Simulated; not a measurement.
# MoSe₂: a line through a two-coordinate scan

Aim: follow the energy of MoSe₂ (R3m, No. 160; 3 atoms in the cell) along one coordinate, lattice constant a (and b), with the other held at lattice constant c = 21.03 Å.

Program: an electronic-structure code. Level of theory: DFT PBEsol+D3(BJ), scalar-relativistic, plane waves, PAW. These are calculated values, not measurements.

17 further runs of the same task are left out: 17 set aside as unsound or not needed.

### 1 The structure to begin with

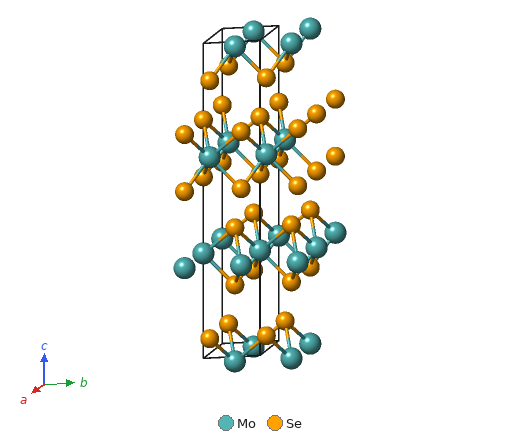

The starting structure, seen slightly off an axis (molybdenum teal, selenium orange). 2×2×1 cells are drawn. The cell drawn here is the conventional one.

Structure file:

```cif
data_structure
_symmetry_space_group_name_H-M 'P 1'
_symmetry_Int_Tables_number 1
_cell_length_a 6.4058
_cell_length_b 6.4058
_cell_length_c 6.4058
_cell_angle_alpha 29.268
_cell_angle_beta 29.268
_cell_angle_gamma 29.268
_cell_volume 55.59
loop_
_atom_site_label
_atom_site_type_symbol
_atom_site_fract_x
_atom_site_fract_y
_atom_site_fract_z
_atom_site_occupancy
Mo1 Mo 0.66688 0.66688 0.66688 1
Se1 Se 0.24286 0.24286 0.24286 1
Se2 Se 0.42403 0.42403 0.42403 1
```

It is the result of an earlier relaxation at this level (volume 18.53 Å³/atom; gap on the mesh: 0.61 eV).

### 2 What is varied

The energy is mapped over the lattice constants a and c of the conventional cell.

First coordinate, lattice constant a (and b): 7 values from 3.075 to 3.399 Å. Second coordinate, lattice constant c: 7 values from 15.73 to 21.03 Å.

Nothing else is relaxed (fractional coordinates fixed). Energies count from the relaxed crystal. Points are written as (first, second).

### 3 Grid point (3.075 Å, 21.03 Å)

The input, input.yaml:

```yaml
crystal:
  lattice:
    - [1.5375, 0.8876760389, 7.0094666667]
    - [-1.5375, 0.8876760389, 7.0094666667]
    - [0.0, -1.7753520778, 7.0094666667]
  atoms:
    - { symbol: Mo, position: [0.6668775896, 0.6668775896, 0.6668775896] }
    - { symbol: Se, position: [0.2428569433, 0.2428569433, 0.2428569433] }
    - { symbol: Se, position: [0.4240321338, 0.4240321338, 0.4240321338] }
basis:
  ecutwfc: 420
kpoints:
  mp_grid: { grid: [12, 12, 12] }
hamiltonian:
  xc: pbesol
  pseudopotentials: { kind: paw, paw: { folder: soft_1 } }
  dispersion: d3bj
scf:
  occupations: { method: gaussian, width: 0.05 }
output:
  forces: true
  stress: true
  eigenvalues: true
```

Command:

```sh
> dft run input.yaml --threads 1 --pin off --max-ram 2048MiB --backend cpu --events-out ev --progress --plain --runs-dir out
```

Log, cut to the lines that bear on the results:

```text
Warning: <dir> the record states the generating functional pbe (its physics header spells it `PBE`), which answers neither for hamiltonian.xc's functional nor for the pbesol family's — results may be inconsistent (PPs are generated against a specific XC)
[...]
Warning: RAYON_NUM_THREADS=1 ignored (pool sized by the plan → 1); use --threads N
[...]
Pseudopotentials: kind: paw
Pseudopotential: Mo, paw, valence charge 14, recommended cutoff 420 eV (normal), <dir>
Pseudopotential: Se, paw, valence charge 16, recommended cutoff 420 eV (normal), <dir>
Functional definition: PBEsol
[...]
Crystal: 3 atoms, lattice volume = 57.399 Å³
Basis set: ecut = 420 eV, 1121 PW (Γ), FFT grids on a1−a3, a2−a3, a3, exchange–correlation on 48×48×100 points (8 copies of the dense FFT grid, shifted against one another)
Bands: 28, of which v1, the nominal top of the filled ones, is band 23 counted from 1 (22 counted from 0)
Symmetry: 6 space group operations
Space group: R3m (ITA 160), of the structure as read, at distance tolerance 3.9e-5 Å
k-points: 189 of 1728 (time reversal used)
[...]
SCF iter   1: F=—  HF=-15750.271816 eV  |F-HF|=—  |Δ(HF+E_count)|=         —  Δρ=5.29e-2  dr2=1.01e1  ethr=3.10e-3  ⟨swp⟩=6.0  Hψ=21045  notcnv=0
[...]
SCF iter   9: F=-15748.695934 eV  HF=-15748.695934 eV  |F-HF|=2.35e-8  |Δ(HF+E_count)|=   1.01e-7  Δρ=8.79e-6  dr2=5.85e-8  ethr=2.17e-10  ⟨swp⟩=9.0  Hψ=25747  notcnv=0
[...]
SCF converged after 9 iterations
Free energy (F): -15748.695934 eV
[...]
E sigma→0 (E₀):  -15748.695802 eV
Entropy (-TS):   -0.000265 eV (-0.088 meV/atom)
Fermi energy:    13.029261 eV
[...]
--- Forces (eV/Å), atoms counted from 1 ---
  atom   1  Mo     0.00000000     0.00000000    -0.00692774
  atom   2  Se     0.00000000    -0.00000000     2.22442793
  atom   3  Se     0.00000000     0.00000000    -2.21747629
[...]
--- Stress (GPa, compression-positive) ---
        4.010465       0.000000       0.000000
       -0.000000       4.010465       0.000000
        0.000000       0.000000     -27.207523
  P = ⅓ Tr σ = -6.3955 GPa (-63.955 kbar)
--- Band table (eV; the first three rows and the last of 189) ---
[...]
```

Wall time 14 s (1 thread of Intel Xeon 6975P-C (Granite Rapids), shared host); peak memory 0.52 GiB.

On the map this point reads 243 meV/atom.

### 4 The run at (3.129 Å, 21.03 Å)

Changes to input.yaml since step 3:

```diff
@@ -2,5 +2,5 @@
   lattice:
-    - [1.5375, 0.8876760389, 7.0094666667]
-    - [-1.5375, 0.8876760389, 7.0094666667]
-    - [0.0, -1.7753520778, 7.0094666667]
+    - [1.56445, 0.9032356286, 7.0094666667]
+    - [-1.56445, 0.9032356286, 7.0094666667]
+    - [0.0, -1.8064712573, 7.0094666667]
   atoms:
```

Command:

```sh
> dft run input.yaml --threads 1 --pin off --max-ram 2048MiB --backend cpu --events-out ev --progress --plain --runs-dir out
```

Log, cut to the lines that bear on the results:

```text
[...]
SCF converged after 9 iterations
Free energy (F): -15748.713019 eV
[...]
E sigma→0 (E₀):  -15748.713018 eV
Entropy (-TS):   -0.000002 eV (-0.001 meV/atom)
Fermi energy:    12.368329 eV
[...]
--- Forces (eV/Å), atoms counted from 1 ---
  atom   1  Mo     0.00000000     0.00000000    -0.00560734
  atom   2  Se     0.00000000    -0.00000000     2.43585744
  atom   3  Se     0.00000000     0.00000000    -2.43027933
[...]
--- Stress (GPa, compression-positive) ---
       -1.163422       0.000000       0.000000
       -0.000000      -1.163422       0.000000
        0.000000       0.000000     -28.595447
  P = ⅓ Tr σ = -10.3074 GPa (-103.074 kbar)
--- Band table (eV; the first three rows and the last of 189) ---
[...]
```

It took 14 s on 1 thread of Intel Xeon 6975P-C (Granite Rapids), shared host; peak memory 0.55 GiB.

On the map this point reads 237 meV/atom.

### 5 Point (3.183 Å, 21.03 Å)

Changes to input.yaml since step 4:

```diff
@@ -2,5 +2,5 @@
   lattice:
-    - [1.56445, 0.9032356286, 7.0094666667]
-    - [-1.56445, 0.9032356286, 7.0094666667]
-    - [0.0, -1.8064712573, 7.0094666667]
+    - [1.59145, 0.9188240859, 7.0094666667]
+    - [-1.59145, 0.9188240859, 7.0094666667]
+    - [0.0, -1.8376481718, 7.0094666667]
   atoms:
```

Command:

```sh
> dft run input.yaml --threads 1 --pin off --max-ram 2048MiB --backend cpu --events-out ev --progress --plain --runs-dir out
```

Log, cut to the lines that bear on the results:

```text
[...]
SCF converged after 10 iterations
Free energy (F): -15748.668859 eV
[...]
E sigma→0 (E₀):  -15748.668859 eV
Fermi energy:    11.746745 eV
[...]
--- Forces (eV/Å), atoms counted from 1 ---
  atom   1  Mo    -0.00000000    -0.00000000    -0.00436361
  atom   2  Se     0.00000000     0.00000000     2.61598161
  atom   3  Se    -0.00000000     0.00000000    -2.61150189
[...]
--- Stress (GPa, compression-positive) ---
       -5.532741       0.000000      -0.000000
        0.000000      -5.532741       0.000000
       -0.000000       0.000000     -29.560964
  P = ⅓ Tr σ = -13.5421 GPa (-135.421 kbar)
--- Band table (eV; the first three rows and the last of 189) ---
[...]
```

Run time: 15 s. Hardware: 1 thread of Intel Xeon 6975P-C (Granite Rapids), shared host; peak memory 0.55 GiB.

That is 252 meV/atom from the zero.

### 6 The run at (3.237 Å, 21.03 Å)

Changes to input.yaml since step 5:

```diff
@@ -2,5 +2,5 @@
   lattice:
-    - [1.59145, 0.9188240859, 7.0094666667]
-    - [-1.59145, 0.9188240859, 7.0094666667]
-    - [0.0, -1.8376481718, 7.0094666667]
+    - [1.6184043205, 0.9343861701, 7.0094666667]
+    - [-1.6184043205, 0.9343861701, 7.0094666667]
+    - [0.0, -1.8687723402, 7.0094666667]
   atoms:
```

Command:

```sh
> dft run input.yaml --threads 1 --pin off --max-ram 2048MiB --backend cpu --events-out ev --progress --plain --runs-dir out
```

Log, cut to the lines that bear on the results:

```text
Warning: <dir> the record states the generating functional pbe (its physics header spells it `PBE`), which answers neither for hamiltonian.xc's functional nor for the pbesol family's — results may be inconsistent (PPs are generated against a specific XC)
[...]
Warning: RAYON_NUM_THREADS=1 ignored (pool sized by the plan → 1); use --threads N
[...]
[... 4 set-up lines as earlier in the session ...]
[...]
Crystal: 3 atoms, lattice volume = 63.599 Å³
Basis set: ecut = 420 eV, 1241 PW (Γ), FFT grids on a1−a3, a2−a3, a3, exchange–correlation on 48×48×100 points (8 copies of the dense FFT grid, shifted against one another)
Bands: 28, of which v1, the nominal top of the filled ones, is band 23 counted from 1 (22 counted from 0)
[... 1 set-up line as earlier in the session ...]
Space group: R3m (ITA 160), of the structure as read, at distance tolerance 4.0e-5 Å
k-points: 189 of 1728 (time reversal used)
[...]
SCF iter   1: F=—  HF=-15749.715606 eV  |F-HF|=—  |Δ(HF+E_count)|=         —  Δρ=4.41e-2  dr2=5.81e0  ethr=3.10e-3  ⟨swp⟩=5.9  Hψ=20308  notcnv=0
[...]
SCF iter  10: F=-15748.571662 eV  HF=-15748.571662 eV  |F-HF|=1.03e-8  |Δ(HF+E_count)|=   1.09e-7  Δρ=6.25e-6  dr2=3.19e-8  ethr=2.17e-10  ⟨swp⟩=4.2  Hψ=18793  notcnv=0
[...]
SCF converged after 10 iterations
Free energy (F): -15748.571662 eV
[...]
E sigma→0 (E₀):  -15748.571662 eV
Fermi energy:    11.159193 eV
[...]
--- Forces (eV/Å), atoms counted from 1 ---
  atom   1  Mo    -0.00000000    -0.00000000    -0.00365838
  atom   2  Se     0.00000000     0.00000000     2.77139357
  atom   3  Se    -0.00000000     0.00000000    -2.76765390
[...]
--- Stress (GPa, compression-positive) ---
       -9.170656       0.000000      -0.000000
        0.000000      -9.170656       0.000000
       -0.000000       0.000000     -30.202082
  P = ⅓ Tr σ = -16.1811 GPa (-161.811 kbar)
--- Band table (eV; the first three rows and the last of 189) ---
[... band rows left out ...]
[...]
```

Wall time 14 s (1 thread of Intel Xeon 6975P-C (Granite Rapids), shared host); peak memory 0.56 GiB.

That is 285 meV/atom from the zero.

### 7 The run at (3.291 Å, 21.03 Å)

Changes to input.yaml since step 6:

```diff
@@ -2,5 +2,5 @@
   lattice:
-    - [1.6184043205, 0.9343861701, 7.0094666667]
-    - [-1.6184043205, 0.9343861701, 7.0094666667]
-    - [0.0, -1.8687723402, 7.0094666667]
+    - [1.6454, 0.9499721329, 7.0094666667]
+    - [-1.6454, 0.9499721329, 7.0094666667]
+    - [0.0, -1.8999442658, 7.0094666667]
   atoms:
```

Command:

```sh
> dft run input.yaml --threads 1 --pin off --max-ram 2048MiB --backend cpu --events-out ev --progress --plain --runs-dir out
```

Log, cut to the lines that bear on the results:

```text
Warning: <dir> the record states the generating functional pbe (its physics header spells it `PBE`), which answers neither for hamiltonian.xc's functional nor for the pbesol family's — results may be inconsistent (PPs are generated against a specific XC)
[...]
Warning: RAYON_NUM_THREADS=1 ignored (pool sized by the plan → 1); use --threads N
[...]
[... 4 set-up lines as earlier in the session ...]
[...]
Crystal: 3 atoms, lattice volume = 65.738 Å³
Basis set: ecut = 420 eV, 1331 PW (Γ), FFT grids on a1−a3, a2−a3, a3, exchange–correlation on 48×48×100 points (8 copies of the dense FFT grid, shifted against one another)
Bands: 28, of which v1, the nominal top of the filled ones, is band 23 counted from 1 (22 counted from 0)
[... 2 set-up lines as earlier in the session ...]
k-points: 189 of 1728 (time reversal used)
[...]
SCF iter   1: F=—  HF=-15749.469857 eV  |F-HF|=—  |Δ(HF+E_count)|=         —  Δρ=4.24e-2  dr2=4.86e0  ethr=3.10e-3  ⟨swp⟩=5.8  Hψ=20207  notcnv=0
[...]
SCF iter  10: F=-15748.428330 eV  HF=-15748.428330 eV  |F-HF|=6.96e-9  |Δ(HF+E_count)|=   4.49e-8  Δρ=7.37e-6  dr2=5.27e-8  ethr=2.17e-10  ⟨swp⟩=4.9  Hψ=19987  notcnv=0
[...]
SCF converged after 10 iterations
Free energy (F): -15748.428330 eV
[...]
E sigma→0 (E₀):  -15748.428330 eV
Fermi energy:    10.639587 eV
[...]
--- Forces (eV/Å), atoms counted from 1 ---
  atom   1  Mo    -0.00000000     0.00000000    -0.00318550
  atom   2  Se     0.00000000    -0.00000000     2.90458376
  atom   3  Se    -0.00000000     0.00000000    -2.90128657
[...]
--- Stress (GPa, compression-positive) ---
      -12.193203       0.000000      -0.000000
       -0.000000     -12.193203       0.000000
       -0.000000       0.000000     -30.568725
  P = ⅓ Tr σ = -18.3184 GPa (-183.184 kbar)
--- Band table (eV; the first three rows and the last of 189) ---
[... band rows left out ...]
[...]
```

Run time: 18 s. Hardware: 1 thread of Intel Xeon 6975P-C (Granite Rapids), shared host; peak memory 0.56 GiB.

On the map this point reads 332 meV/atom.

### 8 Point (3.345 Å, 21.03 Å)

Changes to input.yaml since step 7:

```diff
@@ -2,5 +2,5 @@
   lattice:
-    - [1.6454, 0.9499721329, 7.0094666667]
-    - [-1.6454, 0.9499721329, 7.0094666667]
-    - [0.0, -1.8999442658, 7.0094666667]
+    - [1.67235, 0.9655317227, 7.0094666667]
+    - [-1.67235, 0.9655317227, 7.0094666667]
+    - [0.0, -1.9310634454, 7.0094666667]
   atoms:
```

Command:

```sh
> dft run input.yaml --threads 1 --pin off --max-ram 2048MiB --backend cpu --events-out ev --progress --plain --runs-dir out
```

Log, cut to the lines that bear on the results:

```text
[...]
SCF converged after 10 iterations
Free energy (F): -15748.245649 eV
[...]
E sigma→0 (E₀):  -15748.245649 eV
Fermi energy:    10.155689 eV
[...]
--- Forces (eV/Å), atoms counted from 1 ---
  atom   1  Mo     0.00000000    -0.00000000    -0.00299775
  atom   2  Se     0.00000000     0.00000000     3.01672936
  atom   3  Se    -0.00000000     0.00000000    -3.01367711
[...]
--- Stress (GPa, compression-positive) ---
      -14.680343       0.000000      -0.000000
        0.000000     -14.680343      -0.000000
       -0.000000       0.000000     -30.699789
  P = ⅓ Tr σ = -20.0202 GPa (-200.202 kbar)
--- Band table (eV; the first three rows and the last of 189) ---
  k-point 0: bands = ["-51.1293", "-37.6298", "-37.6298", "-37.6256", "-37.6256", "-37.6118", "-37.6118", "-37.6093", "-37.6093", "-37.6061", "-37.6041", "-25.2457", "-25.0443", "-25.0443", "-3.9863", "-3.1318", "4.3264", "8.5676", "8.5676", "8.7029", "8.7719", "9.3198", "9.3198", [...]
[...]
```

It took 15 s on 1 thread of Intel Xeon 6975P-C (Granite Rapids), shared host; peak memory 0.57 GiB.

On the map this point reads 393 meV/atom.

### 9 Point (3.399 Å, 21.03 Å)

Changes to input.yaml since step 8:

```diff
@@ -2,5 +2,5 @@
   lattice:
-    - [1.67235, 0.9655317227, 7.0094666667]
-    - [-1.67235, 0.9655317227, 7.0094666667]
-    - [0.0, -1.9310634454, 7.0094666667]
+    - [1.6993, 0.9810913124, 7.0094666667]
+    - [-1.6993, 0.9810913124, 7.0094666667]
+    - [0.0, -1.9621826249, 7.0094666667]
   atoms:
@@ -23 +23,5 @@
   eigenvalues: true
+  write_density: true
+  write_potential: true
+  elf: true
+  volumetric_format: npy
```

Command:

```sh
> dft run input.yaml --threads 1 --pin off --max-ram 2048MiB --backend cpu --events-out ev --progress --plain --runs-dir out
```

Log, cut to the lines that bear on the results:

```text
[...]
SCF converged after 10 iterations
Free energy (F): -15748.028966 eV
[...]
E sigma→0 (E₀):  -15748.028966 eV
Fermi energy:    9.690616 eV
[...]
--- Forces (eV/Å), atoms counted from 1 ---
  atom   1  Mo    -0.00000000     0.00000000    -0.00289673
  atom   2  Se     0.00000000    -0.00000000     3.10962481
  atom   3  Se     0.00000000     0.00000000    -3.10665461
[...]
--- Stress (GPa, compression-positive) ---
      -16.713803      -0.000000       0.000000
       -0.000000     -16.713803       0.000000
        0.000000       0.000000     -30.631188
  P = ⅓ Tr σ = -21.3529 GPa (-213.529 kbar)
--- Band table (eV; the first three rows and the last of 189) ---
[...]
```

Run time: 26 s. Hardware: 1 thread of Intel Xeon 6975P-C (Granite Rapids), shared host; peak memory 0.64 GiB.

Axes a, b and c in the maps are those of this run's conventional cell (a, b, c = 3.399, 3.399, 21.028 Å).

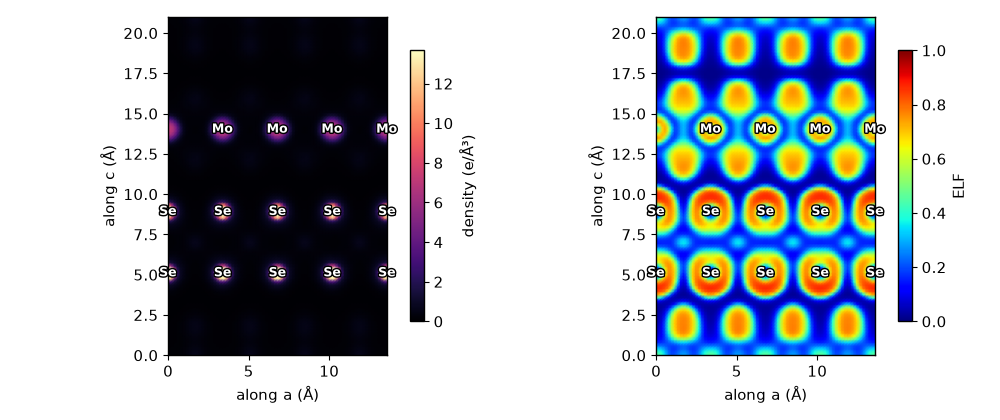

Density (left) and ELF (right) in a lattice plane of the grid's cell (edges 3.40 and 21.03 Å, at 0.000 of the third edge), which holds Mo and Se. Only atoms in the plane are labelled; the density scale stops at 13.68 e/Å³. Both are smooth fields of the valence electrons: close to the nuclei they are not physical.

Outside the cores ELF peaks at 0.87 beside Se, off the lines to its neighbours, 0.9 Å from Se; 0.79 on the Se–Mo line, 0.9 Å from Se; 0.78 in the shell around Se, 0.9 Å from Se.

On the map this point reads 465 meV/atom.

### 10 Changing settings: basis.precision f64, mp_grid.shift [0.5, 0.5, 0.5], eigensolver.kind davidson, ecutwfc left out

Changes to input.yaml since step 9:

```diff
@@ -10,5 +10,5 @@
 basis:
-  ecutwfc: 420
+  precision: f64
 kpoints:
-  mp_grid: { grid: [12, 12, 12] }
+  mp_grid: { grid: [12, 12, 12], shift: [0.5, 0.5, 0.5] }
 hamiltonian:
@@ -19,9 +19,6 @@
   occupations: { method: gaussian, width: 0.05 }
+  eigensolver: { kind: davidson }
 output:
   forces: true
+  eigenvalues: true
   stress: true
-  eigenvalues: true
-  write_density: true
-  write_potential: true
-  elf: true
-  volumetric_format: npy
```

Command:

```sh
> dft run input.yaml --threads 1 --pin off --max-ram 2048MiB --backend cpu --events-out ev --progress --plain --runs-dir out
```

Log, cut to the lines that bear on the results:

```text
Warning: <dir> the record states the generating functional pbe (its physics header spells it `PBE`), which answers neither for hamiltonian.xc's functional nor for the pbesol family's — results may be inconsistent (PPs are generated against a specific XC)
[...]
Warning: RAYON_NUM_THREADS=1 ignored (pool sized by the plan → 1); use --threads N
[...]
[... 4 set-up lines as earlier in the session ...]
[...]
Crystal: 3 atoms, lattice volume = 70.116 Å³
Basis set: ecut = 420 eV, 1391 PW (Γ), FFT grids on a1−a3, a2−a3, a3, exchange–correlation on 48×48×100 points (8 copies of the dense FFT grid, shifted against one another)
Bands: 28, of which v1, the nominal top of the filled ones, is band 23 counted from 1 (22 counted from 0)
[... 1 set-up line as earlier in the session ...]
Space group: R3m (ITA 160), of the structure as read, at distance tolerance 4.1e-5 Å
k-points: 182 of 1728 (time reversal used)
[...]
SCF iter   1: F=—  HF=-15748.822816 eV  |F-HF|=—  |Δ(HF+E_count)|=         —  Δρ=3.94e-2  dr2=3.36e0  ethr=1.00e-1  ⟨swp⟩=4.2  Hψ=12508  notcnv=0
[...]
SCF iter  10: F=-15748.028967 eV  HF=-15748.028967 eV  |F-HF|=5.32e-8  |Δ(HF+E_count)|=   8.15e-8  Δρ=6.89e-6  dr2=4.29e-8  ethr=8.19e-10  ⟨swp⟩=3.0  Hψ=10410  notcnv=0
[...]
SCF converged after 10 iterations
Free energy (F): -15748.028967 eV
[...]
E sigma→0 (E₀):  -15748.028967 eV
Fermi energy:    9.694155 eV
[...]
--- Forces (eV/Å), atoms counted from 1 ---
  atom   1  Mo    -0.00000000     0.00000000    -0.00297713
  atom   2  Se     0.00000000    -0.00000000     3.10967121
  atom   3  Se     0.00000000     0.00000000    -3.10672026
[...]
--- Stress (GPa, compression-positive) ---
      -16.713716      -0.000000       0.000000
       -0.000000     -16.713716       0.000000
        0.000000       0.000000     -30.631222
  P = ⅓ Tr σ = -21.3529 GPa (-213.529 kbar)
--- Band table (eV; the first three rows and the last of 182) ---
[... band rows left out ...]
[...]
```

Run time: 23 s. Hardware: 1 thread of Intel Xeon 6975P-C (Granite Rapids), shared host; peak memory 0.48 GiB.

```csv
run,ending,energy change,pressure (GPa),gap (eV),force (eV/Å),cycles,time
step 9,converged,0,-21.4,0.62,3.11,10,26 s
variant,converged,0.0 meV/atom,-21.4,0.63,3.11,10,23 s
```

Changing the arithmetic precision, k-point mesh and solver leaves the energy as it was (0.0 meV/atom).

### 11 The line in numbers

| lattice constant a (and b) (Å) | step | energy (meV/atom) | slope (meV/atom per Å) | pressure (GPa) | band gap on the k-mesh (eV) | largest force on an atom (eV/Å) |
| --- | --- | --- | --- | --- | --- | --- |
| 3.075 | 3 | 243 | −311 | −6.4 | 0.06 | 2.22 |
| 3.129 | 4 | 237 | 92 | −10.3 | 0.22 | 2.44 |
| 3.183 | 5 | 252 | 445 | −13.5 | 0.37 | 2.62 |
| 3.237 | 6 | 285 | 750 | −16.2 | 0.51 | 2.77 |
| 3.291 | 7 | 332 | 1014 | −18.3 | 0.57 | 2.90 |
| 3.345 | 8 | 393 | 1240 | −20.0 | 0.60 | 3.02 |
| 3.399 | 9 | 465 | 1435 | −21.4 | 0.62 | 3.11 |

Energies count from the relaxed crystal. Slopes come from the forces (and the stress, where the cell changes), not from differences of energies.

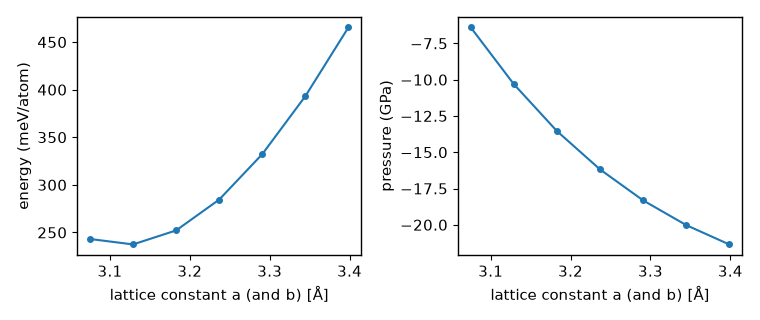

Energy and pressure along the line.

```csv
run,outcome
"step 10, run with basis.precision f64, mp_grid.shift [0.5, 0.5, 0.5], eigensolver.kind davidson, ecutwfc left out (against step 9)",0.0 meV/atom
```

**Reading.** Along the line the energy is lowest at 3.129 Å, 237 meV/atom from the zero. Energies and slopes round the minimum, fitted together, put the minimum at 3.1160 Å, with a curvature of about 7200 meV/atom per Å². The highest point computed, at 3.399 Å, lies 228 meV/atom above the lowest. This is one cut through a surface in two coordinates; the map's lowest point lies off it. A rigid map gives upper bounds: relaxing the other coordinates can only lower a point. The gap on the mesh closes on part of the grid.

These are semilocal Kohn-Sham gaps, which aren't the measured quantity. Such gaps usually fall short of the measured ones.
